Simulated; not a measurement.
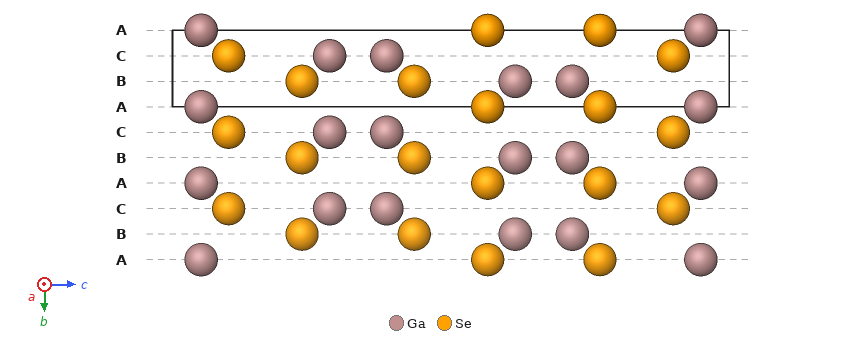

Projection along an edge of the hexagonal mesh, stacking direction c to the right. The dashed lines mark the three columns A (0, 0), B (1/3, 2/3) and C (2/3, 1/3). The sequence starts with the first layer at or above the cell's origin.

The compound is GaSe, taken as the end point of a relaxation with DFT PBE+D3(BJ), scalar-relativistic, plane waves, PAW.

> List the layers of one repeat.

Ga(A) – Se(C) – Se(B) – Ga(C) – Ga(C) – Se(B) – Se(A) – Ga(B) – Ga(B) – Se(A) – Se(C) – Ga(A) (twelve layers in 23.80 Å).

Heights of the layers:

| layer | atoms (column) | height (Å) | to next (Å) |
| --- | --- | --- | --- |
| 1 | Ga(A) | 1.23 | 1.17 |
| 2 | Se(C) | 2.40 | 3.14 |
| 3 | Se(B) | 5.54 | 1.18 |
| 4 | Ga(C) | 6.72 | 2.44 |
| 5 | Ga(C) | 9.16 | 1.17 |
| 6 | Se(B) | 10.34 | 3.14 |
| 7 | Se(A) | 13.47 | 1.18 |
| 8 | Ga(B) | 14.65 | 2.44 |
| 9 | Ga(B) | 17.09 | 1.17 |
| 10 | Se(A) | 18.27 | 3.14 |
| 11 | Se(C) | 21.41 | 1.18 |
| 12 | Ga(A) | 22.59 | 2.44 |

Cost: a run of the PBE+D3(BJ) cell relaxation behind this (4 atoms in its input) took 2 min of wall time on one thread of Arm Neoverse V2, with a peak memory of 0.71 GiB. The host was shared with other jobs. The program was a development build.
